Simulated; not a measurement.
Cell and atoms:

```
Al As
1.0
     3.76169    0.00000    0.00000
    -1.88085    3.25772    0.00000
     0.00000    0.00000    6.21339
Al As
2 2
Direct
  0.33333 0.66667 0.00157
  0.66667 0.33333 0.50157
  0.33333 0.66667 0.37443
  0.66667 0.33333 0.87443
```

Question: Work out the structure from the coordinates.

Answer: It has the composition AlAs. It belongs to space group P6_3mc (No. 186) and has a primitive hexagonal lattice. Type of structure: wurtzite. With Z = 2, the cell contains 2 Al, 2 As. The coordination shell of Al holds four As in a tetrahedral arrangement at 2.31 to 2.32 Å. Each As atom has four Al in a tetrahedral arrangement at 2.31 to 2.32 Å around it. The bonds build a three-dimensional framework.

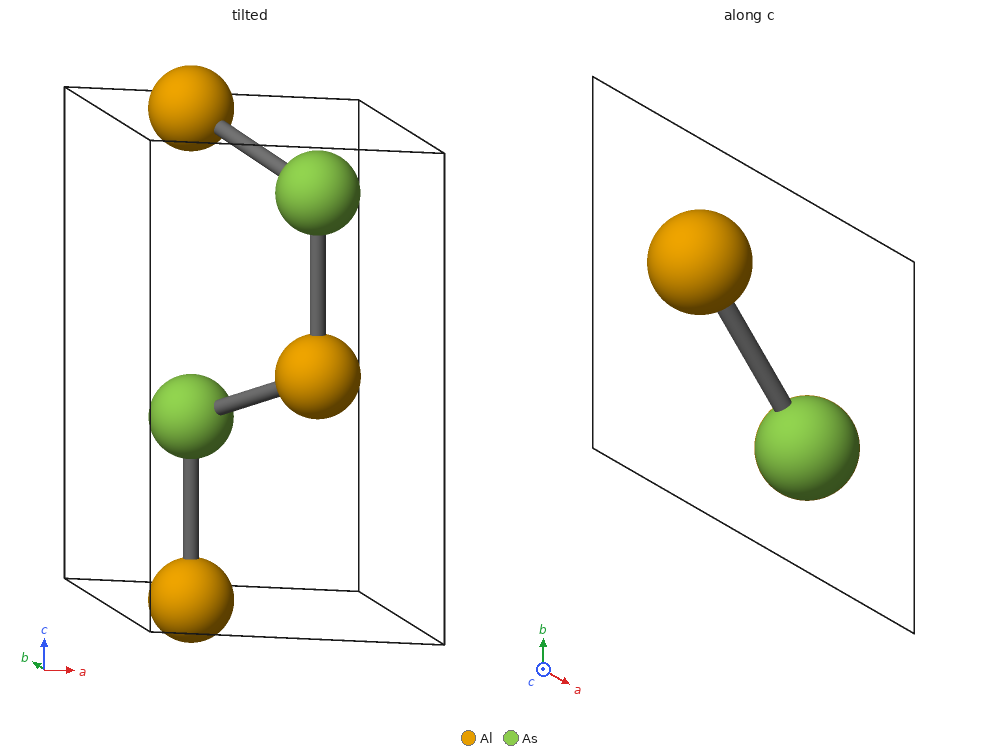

The figure gives a ball-and-stick picture of the atoms, viewed slightly off an axis and along the c axis. The wireframe shows the conventional unit cell. Colours: aluminium orange, arsenic green.

It goes back to a structure listed in the Materials Project. It was relaxed with the program, DFT PBE, scalar-relativistic, plane waves, PAW under a constraint or pressure on the cell, so some stress remains.

At this level of theory the cell isn't at rest (compressed, at 22 GPa), so its distances can differ from those at equilibrium, the more so the softer the solid.

Cost: the PBE cell relaxation behind this (4 atoms in its input) took 93 s of wall time on one thread of Arm Neoverse V1, with a peak memory of 0.41 GiB. Launch command: `dft run input.yaml --threads 1 --pin off --max-ram 3072MiB --backend cpu --events-out ev --progress --plain --runs-dir out`. The host was shared, and the program was a development build.
